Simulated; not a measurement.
Geometry relaxation of HfC₄₇ (part 2 of 3)

Continued. System: HfC₄₇ (defect cell, 48 atoms in the cell). Method: DFT PBE, scalar-relativistic, plane waves, PAW, spin-polarised; cutoff 420 eV, 2×2×2 k-mesh, Gaussian smearing of 0.05 eV, collinear spins. The structure derives from an entry of the Crystallography Open Database.

Output, continued:
```
SCF iter   1: F=—  HF=-27509.326918 eV  |F-HF|=—  |Δ(HF+E_count)|=         —  Δρ=1.64e-3 (↑1.59e-3 ↓1.64e-3)  dr2=3.36e-2  dr2_m=7.75e-5  M=0.000 μB ∫|m|=0.005 μB  β_m=0.65  ethr=1.85e-4  ⟨swp⟩=2.0  Hψ=4626  notcnv=0  defer=674
preconditioner: auto → Resta (q_TF=auto, 2.428 Å⁻¹)  ε∞=3.9  [insulator: Δε(μ)=0.260 eV  Ē_g=15.140 eV  σ=0.050 eV  W_gap=1.00  n_scr=102 (ndim 8)  ℏωp=25.7 eV  f_vac=0.036  D(μ)=0.01/eV (n_scr^D=0)  ε∞_Penn≈3.9]
spin=Collinear: Resta preconditioning applied to the charge; magnetization (m = ρ↑ − ρ↓) channel mixes plain (no charge-response kernel on spin).
SCF iter   2: F=—  HF=-27509.317623 eV  |F-HF|=—  |Δ(HF+E_count)|=   9.30e-3  Δρ=5.04e-4 (↑4.95e-4 ↓5.04e-4)  dr2=1.78e-3  dr2_m=1.58e-5  M=0.000 μB ∫|m|=0.003 μB  β_m=0.56  ethr=1.57e-5  ⟨swp⟩=2.0  Hψ=3558  notcnv=0  defer=674
SCF iter   3: F=—  HF=-27509.317377 eV  |F-HF|=—  |Δ(HF+E_count)|=   2.46e-4  Δρ=1.37e-4 (↑1.37e-4 ↓1.35e-4)  dr2=2.19e-4  dr2_m=2.42e-6  M=0.000 μB ∫|m|=0.001 μB  β_m=0.75  ethr=8.29e-7  ⟨swp⟩=2.1  Hψ=3465  notcnv=0  defer=674
SCF iter   4: F=—  HF=-27509.317379 eV  |F-HF|=—  |Δ(HF+E_count)|=   2.33e-6  Δρ=3.18e-5 (↑3.18e-5 ↓3.09e-5)  dr2=2.59e-5  dr2_m=1.10e-7  M=0.000 μB ∫|m|=0.000 μB  β_m=0.73  ethr=1.02e-7  ⟨swp⟩=2.2  Hψ=3590  notcnv=0  defer=674
SCF iter   5: F=—  HF=-27509.317378 eV  |F-HF|=—  |Δ(HF+E_count)|=   7.80e-7  Δρ=9.17e-6 (↑9.17e-6 ↓8.91e-6)  dr2=1.98e-6  dr2_m=8.73e-9  M=0.000 μB ∫|m|=0.000 μB  β_m=0.83  ethr=1.21e-8  ⟨swp⟩=2.0  Hψ=3753  notcnv=0  defer=674
SCF iter   6: F=—  HF=-27509.317380 eV  |F-HF|=—  |Δ(HF+E_count)|=   1.22e-6  Δρ=3.79e-6 (↑3.71e-6 ↓3.79e-6)  dr2=2.62e-7  dr2_m=2.63e-10  M=0.000 μB ∫|m|=0.000 μB  β_m=0.83  ethr=9.25e-10  ⟨swp⟩=2.0  Hψ=4105  notcnv=0  defer=674
SCF iter   7: F=-27509.317380 eV  HF=-27509.317380 eV  |F-HF|=1.51e-8  |Δ(HF+E_count)|=   1.43e-7  Δρ=1.23e-6 (↑1.23e-6 ↓1.16e-6)  dr2=2.15e-8  dr2_m=8.87e-11  M=0.000 μB ∫|m|=0.000 μB  ethr=4.67e-11  ⟨swp⟩=2.0  Hψ=8362  notcnv=0
the starting moments were not kept: the SCF closed with an absolute magnetisation of 1.9e-5 μB, where they sum to 2 μB in size (4 sites). That is at most 0.1 of that sum. Measured as dr2_m measures the in/out step, that magnetisation stands 1.4e-11 eV from none, at or under the dr2_threshold of 1.0e-7 eV: it is no larger than a step whose dr2_m would equal this threshold.
SCF 13 converged in 7 iterations: F = -27509.317380 eV  dr2 = 2.15e-8
relax step  13: F+E_penalty+E_count = -27509.31737979 eV  Δ(F+E_penalty+E_count) = -1.363e-3 eV  max|allowed force component| = 4.930e-2 eV/Å  Δτ_max = 0.0179 Å  (7 SCF iters, accepted)
```

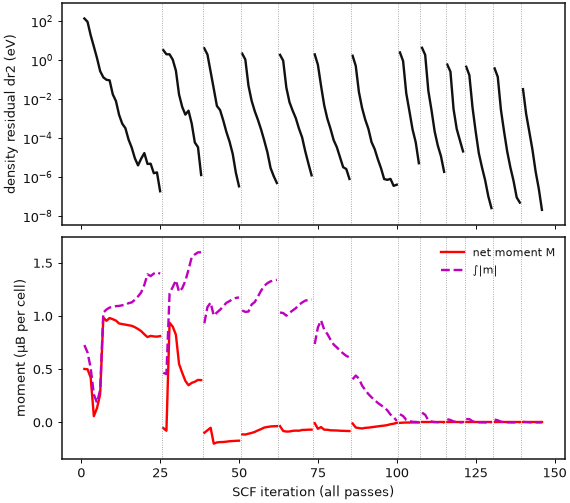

*Convergence of the self-consistent field: density residual dr2 and magnetic moment against the SCF iteration. The dotted lines part the SCF passes of the relaxation: geometry steps, rejected trials and re-solves on a re-selected basis.*

The 13 passes take 6 to 25 iterations each, 146 in all. The net moment goes from 0.5 to 0.0 μB per cell, and ∫|m| falls to zero.

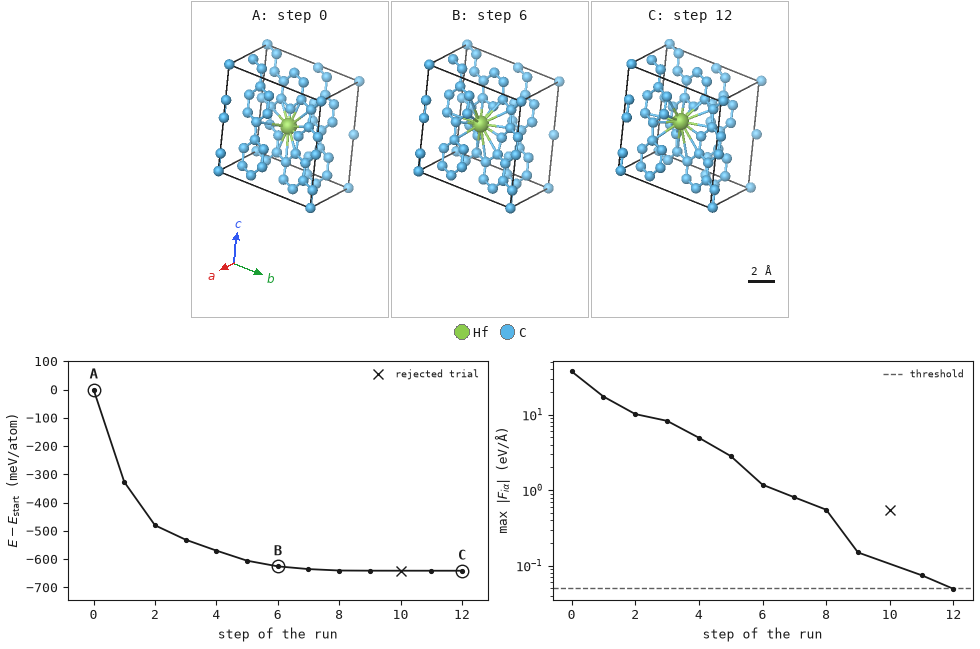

*Frames of the relaxation (ball-and-stick view of the cell of the calculation (origin shifted), seen slightly off an axis) above the curves, on which the letters mark them (the first geometry is step 0 here and step 1 in the log).*

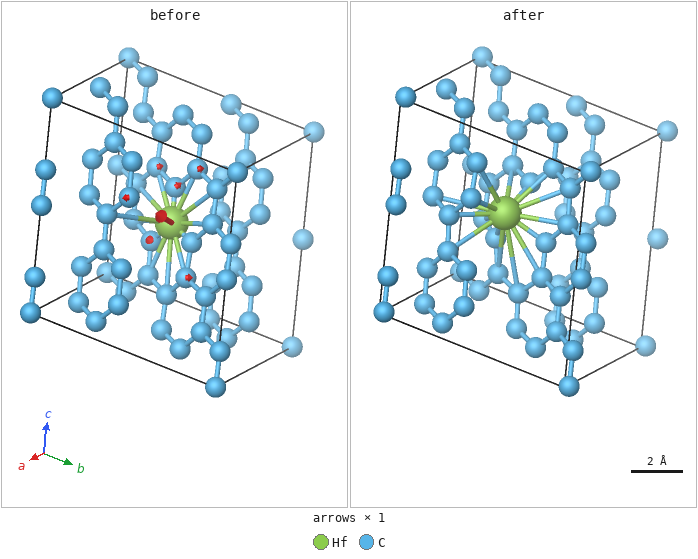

*Before (left) and after (right) the relaxation, at one scale (ball-and-stick view of the cell of the calculation (origin shifted), seen slightly off an axis). The red arrows give the displacements, at true length.*

Over 12 geometry steps the energy falls by 641 meV per atom. Largest force component: 37 eV/Å at the start, 0.049 eV/Å at the end. The line search rejected the trial step at point 10 (counted from 0) and went back. The largest move is that of Hf1, 1.35 Å. Largest moves by element: Hf 1.35 Å, C 0.35 Å. The lattice vectors keep their values. Distances before and after: Hf1–C24 4.156 → 2.884 Å, Hf1–C21 4.170 → 2.903 Å, Hf1–C48 3.612 → 2.419 Å, Hf1–C14 3.357 → 2.414 Å. New near contacts form: Hf1–C14 (3.36 → 2.41 Å), Hf1–C21 (4.17 → 2.90 Å), Hf1–C24 (4.16 → 2.88 Å), Hf1–C48 (3.61 → 2.42 Å). Among the angles that change: Hf1–C34–C8 174.9° → 147.4°, Hf1–C26–C2 177.7° → 157.6°, Hf1–C36–C10 119.0° → 100.0°. (Atoms are counted from 1 in the order of the input.)

```
SCF converged after 7 iterations
Magnetization: 0.0000 μB (107.0000 up, 107.0000 down)
Absolute magnetization: 0.0000 μB (∫|ρ↑−ρ↓|, with the PAW one-centre terms)
Spin contamination: 0.0000 ħ² per cell (⟨S²⟩ above its minimum at these occupations)
Per-site moments (μB) at R_I (Å): [(-2.2619564808732874e-7, 0.828921653022273), (-1.495825739565612e-7, 0.579897940120957), (-5.902248777881104e-7, 0.5827332016118362), (-1.9031007649146755e-7, 0.5731478176020899), (-2.4619611642507413e-7, 0.5807087919742873), (-5.101461200890265e-7, 0.5828090896389275), (-1.9705708102342831e-7, 0.580140123498377), (-3.1874611964736057e-7, 0.5851355630584193), (-2.518172076747248e-7, 0.580741294922359), (-3.5632827159674285e-7, 0.579522689849893), (-2.1796924660137844e-7, 0.5795041316013899), (-3.875821221470204e-7, 0.5733671777921397), (-4.8376881549799255e-8, 0.5857300830497496), (-8.877946932313073e-8, 0.5918284508380511), (2.5020893658047962e-9, 0.5861597675801578), (-8.225847301788412e-9, 0.5853670993368092), (-1.945720887349504e-10, 0.5857667437577303), (2.875856858436421e-8, 0.5858888472041281), (-2.8929209240050865e-8, 0.5849659899043281), (-2.9789914223992165e-8, 0.5862163284812393), (5.0841897448957396e-8, 0.5892562342068701), (3.167866158374374e-8, 0.5857429424156422), (-9.115618917389306e-9, 0.5857702439769212), (2.67891609681629e-8, 0.589313829171992), (1.585083204753451e-7, 0.5731478176020899), (3.185301224997845e-7, 0.579897940120957), (6.607093078385212e-7, 0.5827332016118362), (1.3558880282683363e-7, 0.5807087919742873), (3.606640127161651e-7, 0.5848863313685815), (2.0841503198018656e-7, 0.580140123498377), (2.653545248934619e-7, 0.5823812184755732), (3.554618756934744e-7, 0.5847855825449151), (2.2927577223542824e-7, 0.580741294922359), (2.4338429598777813e-7, 0.5851355630584193), (1.846520785393507e-7, 0.5825312241046764), (4.1214585865014237e-7, 0.5733671777921397), (4.6566356858852084e-8, 0.5857300830497496), (9.193678321507244e-8, 0.5887810695337818), (9.47884947642144e-8, 0.5889480519399445), (6.584756940713568e-8, 0.5853670993368092), (2.212786051405225e-9, 0.5849659899043281), (-2.2483445505275118e-8, 0.5861597675801578), (1.1260610031644872e-8, 0.5858888472041281), (3.867740733914077e-8, 0.5857667437577303), (4.6851314008867404e-8, 0.5862163284812393), (2.976780209395891e-8, 0.5857429424156422), (-5.931988039259096e-9, 0.5857702439769212), (8.127019073802533e-9, 0.5916644064932739)]
Free energy (F): -27509.317380 eV
Harris-Foulkes:  -27509.317380 eV  (|F-HF|=1.51e-8)
Internal energy: -27509.317369 eV  (E = F + TS)
E sigma→0 (E₀):  -27509.317374 eV
Entropy (-TS):   -0.000011 eV (-0.000 meV/atom)
Fermi energy:    7.672563 eV
--- Per-component energies (eV) ---
  E_band       = -507.071748
  E_kinetic    = 4713.902287
  E_local      = -15319.138626  (includes V_loc(G=0)·N_el)
  E_nonlocal   = 42.061380
  E_hartree    = 6012.494555
  E_xc         = -2561.949901
  E_vxc        = -3067.465227  (∫ρ·V_xc dr)
  E_paw        = -11598.805737  (= ΣΔE_a)
  E_vpaw       = 1098.578582  (= ΣTr[D̂ρ^β])
  E_aug_tail   = 0.000340  (compensation charges beyond the density's cutoff)
  E_ewald      = -8797.881666
  E_smearing   = -0.000011  (= −TS)
  E_closure    = 0.000000  (closes the sum)
  Σ components = -27509.317380   (vs F -27509.317380, Δ=0.00e0)
--- Forces (eV/Å), atoms counted from 1 ---
  atom   1  Hf    -0.02459011     0.01874709    -0.02920378
  atom   2  C     -0.01251122     0.00228433     0.02268234
  atom   3  C     -0.01196704    -0.01402962    -0.01390452
  atom   4  C      0.00471570    -0.00265697     0.00862919
  atom   5  C     -0.01299107     0.00301151     0.01795833
  atom   6  C      0.00371936    -0.00303512     0.01131496
  atom   7  C      0.01597366     0.00183302    -0.00674154
  atom   8  C      0.00454605    -0.01143601    -0.02368506
  atom   9  C      0.01580292     0.00821166     0.00716808
  atom  10  C      0.00244447    -0.01168857     0.03103567
  atom  11  C     -0.00906529    -0.01012040     0.01353082
  atom  12  C     -0.00248476     0.01320862    -0.04929279
  atom  13  C      0.01277239     0.00192393     0.00866449
  atom  14  C      0.01030889     0.00963486     0.00164549
  atom  15  C     -0.01946518     0.01067869    -0.00824363
  atom  16  C     -0.00274108     0.00512343     0.01395344
  atom  17  C     -0.00136028     0.01146389    -0.00336338
  atom  18  C      0.00310672     0.00060238    -0.00014265
  atom  19  C      0.00138618    -0.00076479    -0.01304544
  atom  20  C     -0.01177859     0.00209328    -0.01718732
  atom  21  C     -0.02459863    -0.01134683    -0.02669893
  atom  22  C      0.00606172    -0.00290296     0.00316627
  atom  23  C      0.01470272     0.00422057     0.01427363
  atom  24  C      0.01237174     0.01150517    -0.04103673
  atom  25  C      0.02786551     0.01475716     0.01751312
  atom  26  C      0.01782511    -0.00831301    -0.00090635
  atom  27  C      0.00180984    -0.01832476    -0.01039418
  atom  28  C      0.00942567     0.00209916    -0.00550520
  atom  29  C      0.01548428     0.00209274     0.00786204
  atom  30  C     -0.01234027     0.00325968    -0.01600862
  atom  31  C     -0.00535990     0.00204406    -0.02066080
  atom  32  C     -0.02029751     0.00328428    -0.01309497
  atom  33  C     -0.00538503     0.00019674     0.03162058
  atom  34  C      0.00377011     0.00816784    -0.00600385
  atom  35  C      0.00345218    -0.00570855     0.00443206
  atom  36  C     -0.00675981     0.01520470     0.00815956
  atom  37  C     -0.01708315    -0.00688226     0.00310834
  atom  38  C     -0.01805430    -0.00491997     0.00316153
  atom  39  C      0.01147484    -0.02110304     0.00903693
  atom  40  C     -0.00496872    -0.00538217    -0.02021270
  atom  41  C      0.00132270    -0.00198009     0.01073434
  atom  42  C      0.00495493     0.00384007     0.01099686
  atom  43  C     -0.00148856    -0.00000125     0.01974241
  atom  44  C      0.00786528    -0.00417916     0.00221582
  atom  45  C      0.00981895    -0.00464844     0.02601049
  atom  46  C     -0.00561256    -0.00628277     0.00485130
  atom  47  C     -0.01048933    -0.00084692    -0.01963723
  atom  48  C      0.01838882    -0.00291755     0.03162903
  max |Σ_I F_I| component: 1.27e-4 eV/Å
--- Relaxed structure (13 steps of the walk, 12 accepted, 0 SCFs on fresh bases) ---
  F+E_penalty+E_count = -27509.31737979 eV   max|allowed force component| = 4.930e-2 eV/Å
  atoms:
    - { symbol: Hf, position: [0.15788457059349537, -0.03142992011346091, 0.06242465850298115] }
    - { symbol: C, position: [0.5099336742072696, 0.532663875407661, 0.016385203166750295] }
    - { symbol: C, position: [0.6852005099381087, 0.684261257486702, 0.8470775832737463] }
    - { symbol: C, position: [0.1767202836382168, 0.2027814116128226, 0.8466879232067295] }
    - { symbol: C, position: [0.3399476409361296, 0.3687733401279486, 0.6833357914294439] }
    - { symbol: C, position: [0.8502754468433497, 0.8498078144807951, 0.68197365762004] }
    - { symbol: C, position: [0.005551763083994266, 0.032815019372451994, 0.5185472511625879] }
    - { symbol: C, position: [0.5093322372018171, 0.5260932993969943, 0.5149284447384836] }
    - { symbol: C, position: [0.6721446749982464, 0.7001810680486532, 0.3515912011893302] }
    - { symbol: C, position: [0.1683288683089384, 0.2020931073537453, 0.3537727126219503] }
    - { symbol: C, position: [0.3414111796338897, 0.3716859509996823, 0.18237262888492262] }
    - { symbol: C, position: [0.8352021984156109, 0.8637947486529113, 0.18686596356952206] }
    - { symbol: C, position: [0.7286063209519902, 0.22779773150971455, -0.019030268375109655] }
    - { symbol: C, position: [0.24140762858223272, 0.7127611959653085, -0.019874642961893924] }
    - { symbol: C, position: [0.39829139647860645, 0.8914984892037948, 0.813451133327489] }
    - { symbol: C, position: [0.8962295823225237, 0.39131847050652446, 0.813662906490485] }
    - { symbol: C, position: [0.062439771468882826, 0.5593645334941112, 0.6466602813945266] }
    - { symbol: C, position: [0.5609503356503958, 0.0623733065867102, 0.6475792808238167] }
    - { symbol: C, position: [0.7292224632408579, 0.22811018938447108, 0.48136814229475244] }
    - { symbol: C, position: [0.22692521782687408, 0.7296513858999798, 0.48111866768276973] }
    - { symbol: C, position: [0.4004612610744309, 0.8894165763628319, 0.31525377947410244] }
    - { symbol: C, position: [0.8928585684194457, 0.396516482086525, 0.31429333882245125] }
    - { symbol: C, position: [0.06320791648530041, 0.557781423746414, 0.14764441860316696] }
    - { symbol: C, position: [0.5683194531890723, 0.05650287642552859, 0.14773705206870297] }
    - { symbol: C, position: [0.18786173036066228, 0.20874416016092162, 0.013131369182753469] }
    - { symbol: C, position: [0.6789148614522902, 0.6917863679097866, 0.01625983599382902] }
    - { symbol: C, position: [0.8635955059234105, 0.8240577105348709, 0.8409656589899385] }
    - { symbol: C, position: [0.34146818970702447, 0.36960621865889237, 0.8484507643202669] }
    - { symbol: C, position: [0.5101183689359716, 0.5281692613550999, 0.6819243933248339] }
    - { symbol: C, position: [1.011943072985234, 0.026195970117686873, 0.6825352652038459] }
    - { symbol: C, position: [0.17068580155520433, 0.2041593110784294, 0.5204207354206956] }
    - { symbol: C, position: [0.6757393583527395, 0.6939062433441449, 0.5164176220277709] }
    - { symbol: C, position: [0.8360087000139138, 0.8665212559119031, 0.35274519958588213] }
    - { symbol: C, position: [0.33984845225854254, 0.36418994516514847, 0.34927057404824] }
    - { symbol: C, position: [0.5085622629850749, 0.5377522908391973, 0.1845807326513844] }
    - { symbol: C, position: [1.0033146797662988, 0.02872134652664865, 0.19537793286124894] }
    - { symbol: C, position: [0.5654028912917055, 0.058893334723255586, -0.019355254477589817] }
    - { symbol: C, position: [0.06658536562482667, 0.5537145167474226, -0.019318591059759] }
    - { symbol: C, position: [0.2342659353134871, 0.7214431041491158, 0.8130780079120349] }
    - { symbol: C, position: [0.7280384684684639, 0.22840956680131208, 0.8141568101962509] }
    - { symbol: C, position: [0.8956424001221436, 0.3931039125207004, 0.6471272761128596] }
    - { symbol: C, position: [0.394446189876669, 0.8951959316065087, 0.6474470165443137] }
    - { symbol: C, position: [0.5631001523728023, 0.06099727581414166, 0.4817983196860031] }
    - { symbol: C, position: [0.059524752066849373, 0.5632779158639558, 0.4810351885839764] }
    - { symbol: C, position: [0.22987656939426296, 0.7259619750577967, 0.31492697226293764] }
    - { symbol: C, position: [0.7295583951868255, 0.22838462453276775, 0.3146859726884112] }
    - { symbol: C, position: [0.8940028114058655, 0.3950376025838954, 0.14746632986873975] }
    - { symbol: C, position: [0.41031032569005277, 0.8810312204975767, 0.1486119065593854] }
--- Löwdin populations: 48 sites ---
  site symbol       q [e]    m [muB]
     0     Hf     24.9814    -0.0000
     1      C      3.9635    -0.0000
     2      C      3.9608    -0.0000
     3      C      3.9602    -0.0000
     4      C      3.9580    -0.0000
     5      C      3.9599    -0.0000
     6      C      3.9624    -0.0000
     7      C      3.9601    -0.0000
     8      C      3.9579    -0.0000
     9      C      3.9797    -0.0000
    10      C      3.9810    -0.0000
    11      C      3.9617    -0.0000
    12      C      3.9620    -0.0000
    13      C      4.0302    -0.0000
    14      C      3.9775     0.0000
    15      C      3.9629    -0.0000
    16      C      3.9631    -0.0000
    17      C      3.9618     0.0000
    18      C      3.9649    -0.0000
    19      C      3.9677    -0.0000
    20      C      3.9924     0.0000
    21      C      3.9613     0.0000
    22      C      3.9761    -0.0000
    23      C      3.9921     0.0000
    24      C      4.1708     0.0000
    25      C      3.9878     0.0000
    26      C      4.1790     0.0000
    27      C      3.9682     0.0000
    28      C      3.9651     0.0000
    29      C      3.9822     0.0000
    30      C      3.9628     0.0000
    31      C      3.9651     0.0000
    32      C      3.9678     0.0000
    33      C      4.0185     0.0000
    34      C      3.9657     0.0000
    35      C      4.1722     0.0000
    36      C      3.9781     0.0000
    37      C      3.9958     0.0000
    38      C      3.9987     0.0000
    39      C      3.9654     0.0000
    40      C      3.9736     0.0000
    41      C      3.9726    -0.0000
    42      C      3.9799     0.0000
    43      C      3.9717     0.0000
    44      C      3.9843     0.0000
    45      C      3.9792     0.0000
    46      C      3.9676    -0.0000
    47      C      4.0431     0.0000
  spilling = 0.007412 (of n_electrons = 214.000000)
settings of this run that can trade accuracy for cost: output.eigenvalues: false. Do not mix this run's numbers with those of runs without the same settings; the input reference describes each key
```

Timing: the run behind this (48 atoms in its input) took 14 min (wall time) on 4 threads of Arm Neoverse N1, with a peak memory of 2.2 GiB. Command: `dft run input.yaml --threads 4 --pin off --max-ram 10240MiB --backend cpu --events-out ev --progress --plain --runs-dir out`. The host was shared, so the time is rough. The program was a development build.
